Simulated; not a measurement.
## What a change does: single-point calculation on AlIr

System: AlIr (P4/mmm, 2 atoms in the cell).
Method of run 1: Kohn-Sham DFT of a periodic cell, PBEsol, built-in PAW, no spin polarisation.

The structure derives from a Materials Project entry. Text and figures count atoms from 1; the logs count them from 0 in places.

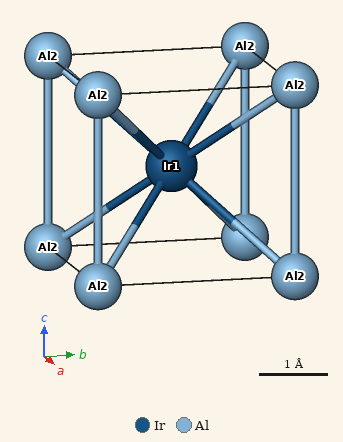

**Figure 1.** The structure (ball-and-stick view of the cell of the calculation, seen slightly off an axis; atoms are numbered from 1 in the order of the input).

**Input, run 1**
```yaml
crystal:
  lattice:
    - [2.99455485, 0.0, 0.0]
    - [0.0, 2.99455485, 0.0]
    - [0.0, 0.0, 2.874772656]
  atoms:
    - { symbol: Ir, position: [0.5, 0.5, 0.5] }
    - { symbol: Al, position: [0.0, 0.0, 0.0] }
hamiltonian:
  xc: pbesol
  pseudopotentials: { kind: paw }
kpoints:
  mp_grid: { grid: [7, 7, 8] }
scf:
  occupations: { method: fermi_dirac, width: 0.05 }
output:
  forces: true
  stress: true
  eigenvalues: true
```

Launched with:
```bash
dft run input.yaml --threads 2 --pin off --max-ram 5632MiB --backend cpu --events-out ev --progress --plain --runs-dir out
```

Hardware: 2 threads of AMD EPYC (Zen 3), 192 GiB of memory available, shared host.

**Output, shortened to warnings, some set-up lines, iterations and results (run 1)**
```
Basis set: ecut = 420 eV, 489 PW (Γ), exchange–correlation on 48×48×40 points (8 copies of the dense FFT grid, shifted against one another)
Symmetry: 16 space group operations
k-points: 50 of 392
Initial density: superposition of atomic densities (neutral atoms: chi_scale 0, normalization atom), corrected by the library's trained network
[...]
SCF iter   1: F=—  HF=-12325.408458 eV  |F-HF|=—  |Δ(HF+E_count)|=         —  Δρ=4.03e-3  dr2=2.24e-3  ethr=1.77e-3  ⟨swp⟩=4.7  Hψ=3339  notcnv=0
SCF iter   2: F=—  HF=-12325.408316 eV  |F-HF|=—  |Δ(HF+E_count)|=   1.42e-4  Δρ=2.28e-3  dr2=7.20e-4  ethr=1.12e-5  ⟨swp⟩=2.3  Hψ=1333  notcnv=0
SCF iter   3: F=—  HF=-12325.408088 eV  |F-HF|=—  |Δ(HF+E_count)|=   2.28e-4  Δρ=1.47e-4  dr2=3.47e-6  ethr=3.60e-6  ⟨swp⟩=2.7  Hψ=1009  notcnv=0
SCF iter   4: F=—  HF=-12325.408053 eV  |F-HF|=—  |Δ(HF+E_count)|=   3.44e-5  Δρ=3.59e-5  dr2=1.77e-7  ethr=1.73e-8  ⟨swp⟩=2.3  Hψ=1093  notcnv=0
SCF iter   5: F=-12325.408053 eV  HF=-12325.408053 eV  |F-HF|=1.22e-9  |Δ(HF+E_count)|=   3.34e-8  Δρ=4.67e-6  dr2=2.25e-9  ethr=8.84e-10  ⟨swp⟩=2.7  Hψ=1156  notcnv=0
SCF iter   6: F=-12325.408053 eV  HF=-12325.408053 eV  |F-HF|=9.46e-11  |Δ(HF+E_count)|=  8.62e-10  Δρ=1.11e-6  dr2=1.70e-10  ethr=1.12e-11  ⟨swp⟩=1.8  Hψ=2312  notcnv=0
SCF 1 converged in 6 iterations: F = -12325.408053 eV  dr2 = 1.70e-10
SCF converged after 6 iterations
Free energy (F): -12325.408053 eV
Harris-Foulkes:  -12325.408053 eV  (|F-HF|=9.46e-11)
Internal energy: -12325.402880 eV  (E = F + TS)
E sigma→0 (E₀):  -12325.405467 eV
Entropy (-TS):   -0.005174 eV (-2.587 meV/atom)
Fermi energy:    19.814660 eV
--- Per-component energies (eV) ---
  E_band       = -147.658059
  E_kinetic    = 654.791750
  E_local      = -1591.353056  (includes V_loc(G=0)·N_el)
  E_nonlocal   = 86.111609
  E_hartree    = 637.663466
  E_xc         = -309.336484
  E_vxc        = -333.334410  (∫ρ·V_xc dr)
  E_paw        = -9544.274602  (= ΣΔE_a)
  E_vpaw       = -239.201351  (= ΣTr[D̂ρ^β])
  E_aug_tail   = 0.000060  (compensation charges beyond the density's cutoff)
  E_ewald      = -2259.290045
  E_core_change = 0.284424  (= ΣΔE_core)
  E_smearing   = -0.005174  (= −TS)
  E_closure    = -0.000000  (closes the sum)
  Σ components = -12325.408053   (vs F -12325.408053, Δ=0.00e0)
--- Forces (eV/Å), atoms counted from 1 ---
  atom   1  Ir     0.00000000     0.00000000     0.00000000
  atom   2  Al    -0.00000000    -0.00000000     0.00000000
  max |Σ_I F_I| component: 1.17e-29 eV/Å
--- Stress (GPa, compression-positive) ---
        6.942244       0.000000       0.000000
        0.000000       6.942244       0.000000
        0.000000       0.000000      15.385062
  P = ⅓ Tr σ = 9.7565 GPa (97.565 kbar)
```

The input of run 2 differs as follows (lines with − go, lines with + come):
```diff
-    - [0.0, 0.0, 2.874772656]
+    - [0.0, 0.0, 3.114337044]
-  mp_grid: { grid: [7, 7, 8] }
+  mp_grid: { grid: [7, 7, 7] }
```

What does this change do to the results?

With the same functional and potentials, run 2 lies 1.2 meV per atom higher (other lines of the input change too). The pressure goes from 9.76 to −9.80 GPa. The volume per atom goes from 12.89 to 13.96 Å³. The number of SCF iterations is the same. The irreducible k-points go from 50 to 40. The plane waves at Γ go from 489 to 539.

**Output, shortened to warnings, some set-up lines, iterations and results (run 2)**
```
Basis set: ecut = 420 eV, 539 PW (Γ), exchange–correlation on 48×48×48 points (8 copies of the dense FFT grid, shifted against one another)
Symmetry: 16 space group operations
k-points: 40 of 343
Initial density: superposition of atomic densities (neutral atoms: chi_scale 0, normalization atom), corrected by the library's trained network
[...]
SCF iter   1: F=—  HF=-12325.405993 eV  |F-HF|=—  |Δ(HF+E_count)|=         —  Δρ=3.99e-3  dr2=2.34e-3  ethr=1.77e-3  ⟨swp⟩=4.3  Hψ=2651  notcnv=0
SCF iter   2: F=—  HF=-12325.405864 eV  |F-HF|=—  |Δ(HF+E_count)|=   1.29e-4  Δρ=2.19e-3  dr2=7.99e-4  ethr=1.17e-5  ⟨swp⟩=2.3  Hψ=1067  notcnv=0
SCF iter   3: F=—  HF=-12325.405586 eV  |F-HF|=—  |Δ(HF+E_count)|=   2.78e-4  Δρ=1.39e-4  dr2=3.66e-6  ethr=4.00e-6  ⟨swp⟩=2.4  Hψ=884  notcnv=0
SCF iter   4: F=—  HF=-12325.405572 eV  |F-HF|=—  |Δ(HF+E_count)|=   1.44e-5  Δρ=3.05e-5  dr2=2.33e-7  ethr=1.83e-8  ⟨swp⟩=2.3  Hψ=947  notcnv=0
SCF iter   5: F=-12325.405572 eV  HF=-12325.405572 eV  |F-HF|=5.05e-9  |Δ(HF+E_count)|=   5.76e-8  Δρ=5.22e-6  dr2=7.15e-9  ethr=1.16e-9  ⟨swp⟩=2.4  Hψ=847  notcnv=0
SCF iter   6: F=-12325.405572 eV  HF=-12325.405572 eV  |F-HF|=4.55e-11  |Δ(HF+E_count)|=   1.32e-9  Δρ=8.89e-7  dr2=1.33e-10  ethr=3.58e-11  ⟨swp⟩=1.8  Hψ=1658  notcnv=0
SCF 1 converged in 6 iterations: F = -12325.405572 eV  dr2 = 1.33e-10
SCF converged after 6 iterations
Free energy (F): -12325.405572 eV
Harris-Foulkes:  -12325.405572 eV  (|F-HF|=4.55e-11)
Internal energy: -12325.401574 eV  (E = F + TS)
E sigma→0 (E₀):  -12325.403573 eV
Entropy (-TS):   -0.003997 eV (-1.999 meV/atom)
Fermi energy:    17.742624 eV
--- Per-component energies (eV) ---
  E_band       = -177.619324
  E_kinetic    = 650.136062
  E_local      = -1676.820055  (includes V_loc(G=0)·N_el)
  E_nonlocal   = 85.513109
  E_hartree    = 666.498546
  E_xc         = -307.393743
  E_vxc        = -330.820200  (∫ρ·V_xc dr)
  E_paw        = -9543.746316  (= ΣΔE_a)
  E_vpaw       = -238.625722  (= ΣTr[D̂ρ^β])
  E_aug_tail   = 0.000059  (compensation charges beyond the density's cutoff)
  E_ewald      = -2199.873660
  E_core_change = 0.284424  (= ΣΔE_core)
  E_smearing   = -0.003997  (= −TS)
  E_closure    = -0.000000  (closes the sum)
  Σ components = -12325.405572   (vs F -12325.405572, Δ=0.00e0)
--- Forces (eV/Å), atoms counted from 1 ---
  atom   1  Ir     0.00000000    -0.00000000    -0.00000000
  atom   2  Al    -0.00000000     0.00000000     0.00000000
  max |Σ_I F_I| component: 8.07e-29 eV/Å
--- Stress (GPa, compression-positive) ---
       -8.017722      -0.000000      -0.000000
       -0.000000      -8.017722      -0.000000
       -0.000000      -0.000000     -13.357236
  P = ⅓ Tr σ = -9.7976 GPa (-97.976 kbar)
```

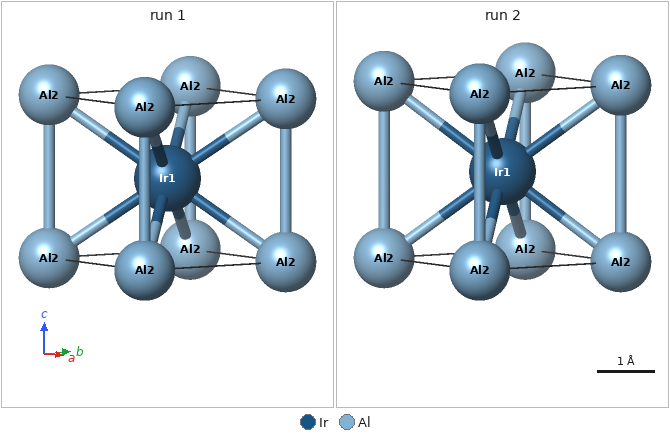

**Figure 2.** The two input geometries at one scale (ball-and-stick view of the cell of the calculation, seen at an oblique angle). The atoms keep their places relative to the cell (all moves are under 0.005 Å). Cell: a = b stay at 2.995 Å, c 2.875 → 3.114 Å (+8.3 %). Volume +8.3 %. Among the contacts that change: Ir1–Ir1 2.875 → 3.114 Å, Al2–Al2 2.875 → 3.114 Å, Ir1–Al2 2.559 → 2.628 Å.

**The two runs side by side**

```csv
quantity,run 1,run 2
outcome,converged,converged
free energy per atom (eV),−6162.7040,−6162.7028
"energy per atom, smearing taken to zero (eV)",−6162.7027,−6162.7018
gap on the mesh (eV),0.00,0.00
pressure (GPa),9.76,−9.80
volume per atom (Å³),12.89,13.96
largest force (eV/Å),0.000,0.000
SCF iterations,6,6
irreducible k-points,50,40
plane waves at Γ,489,539
wall time (shared host),0.87 s,0.69 s
```

For both runs: Spin–orbit coupling is left out, which matters for Ir. For run 2: The cell is under a tension of 9.8 GPa at this level, so it is not at its volume of zero pressure.
